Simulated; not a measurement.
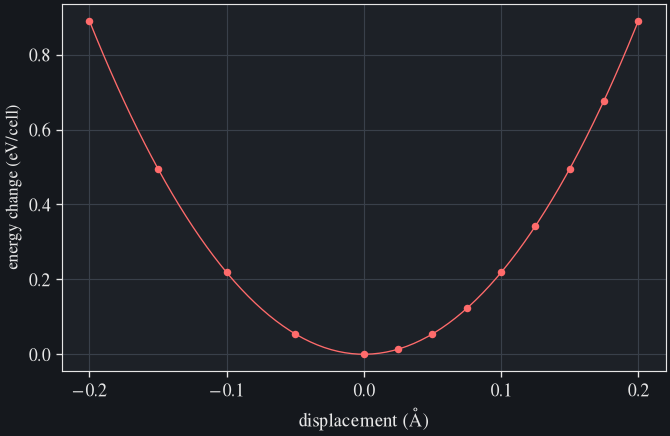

The picture above shows the energy change against displacement for SiO₂, space group P4_2/mnm (No. 136).

Structure:
```yaml
crystal:
  lattice:
    - [4.23612, 0.00000, 0.00000]
    - [0.00000, 4.23612, 0.00000]
    - [0.00000, 0.00000, 2.69048]
  atoms:
    - { symbol: Si, position: [0.50000, 0.50000, 0.50000] }
    - { symbol: Si, position: [0.00000, 0.00000, 0.00000] }
    - { symbol: O, position: [0.69302, 0.69302, 0.00000] }
    - { symbol: O, position: [0.19302, 0.80698, 0.50000] }
    - { symbol: O, position: [0.30698, 0.30698, 0.00000] }
    - { symbol: O, position: [0.80698, 0.19302, 0.50000] }
```

Computed with an electronic-structure code: all atoms of one element of a crystal moved along a line, all else fixed, by plane-wave density functional theory with PAW datasets, free energies less that of the undisturbed cell; scalar-relativistic. Level: PBE, no spin polarisation.

| setting | value |
| --- | --- |
| wave cutoff | 420 eV |
| k mesh | 6×6×8 |
| occupations | Gaussian |
| smearing width | 0.05 eV |
| k shift | (0, 0, 0) (mesh steps) |
| start | relaxed |
| moved element | Si |
| direction | (0, 0, −1) (Cartesian unit vector) |

The points at displacement −0.15, −0.05, 0.1 and 0.2 follow from computed ones by symmetry.

**Does the undistorted structure sit at the bottom of the curve?**

Yes: the energy rises on both sides of the starting structure, which is therefore a minimum along this path.

**What does the calculation give for the harmonic force constant k (E = k x²/2 near the start)?**

43.4 eV/Å².

Timing: 9 of the runs behind this (PBE single point; inputs of 6 atoms) took 10 to 17 s of wall time each (median 12 s), on one thread of AMD EPYC 7571. Launch command: `dft run input.yaml --threads 1 --pin off --max-ram 2560MiB --backend cpu --events-out ev --progress --plain --runs-dir out`. The hosts were shared, so the times are rough. The program was a development build.
